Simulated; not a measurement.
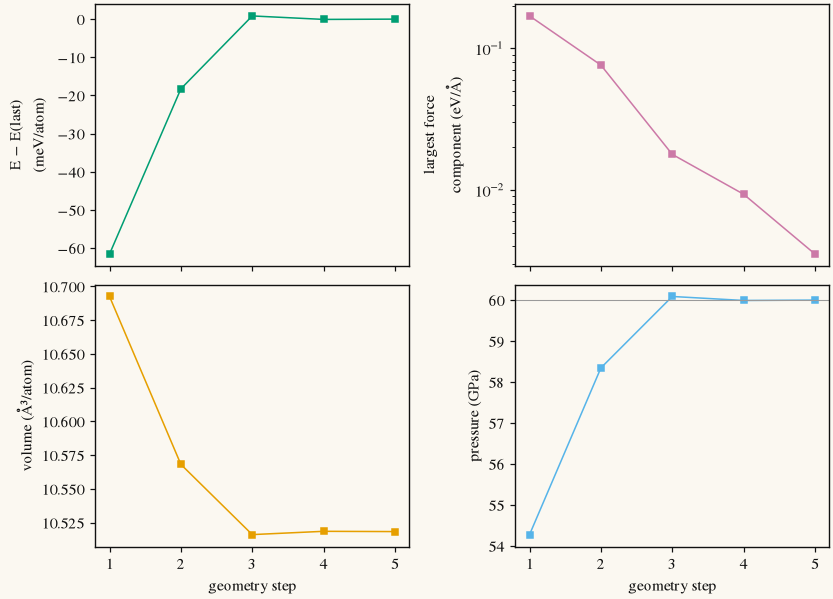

History of a geometry optimisation. Al$_{3}$Ni$_{2}$ (P-3m1, 5 atoms in the cell); DFT PBEsol, scalar-relativistic, plane waves, PAW; cutoff 420 eV, 12×12×8 k-mesh, Gaussian smearing of 0.1 eV. Atoms and cell relax. A closing SCF on a freshly chosen basis isn't drawn.

The optimisation met its thresholds at geometry 5, counting the start as the first. The energy of the last step lies about 62 meV/atom above the first, with a rise at steps 2 and 3. The target is 60 GPa, so the enthalpy and not the energy is minimised. The largest force component goes from about 0.17 eV/Å at the start to 4 × 10⁻³ eV/Å at the end. The volume shrinks from 10.69 to 10.52 Å³ per atom (−1.6 %), as the pressure goes from 54 GPa to about 60 GPa.

Time and hardware: the run behind this (5 atoms in its input) took 63 s (wall time) on one thread of Arm Neoverse V2, with a peak memory of 0.44 GiB. The host was shared, and the program was a development build.
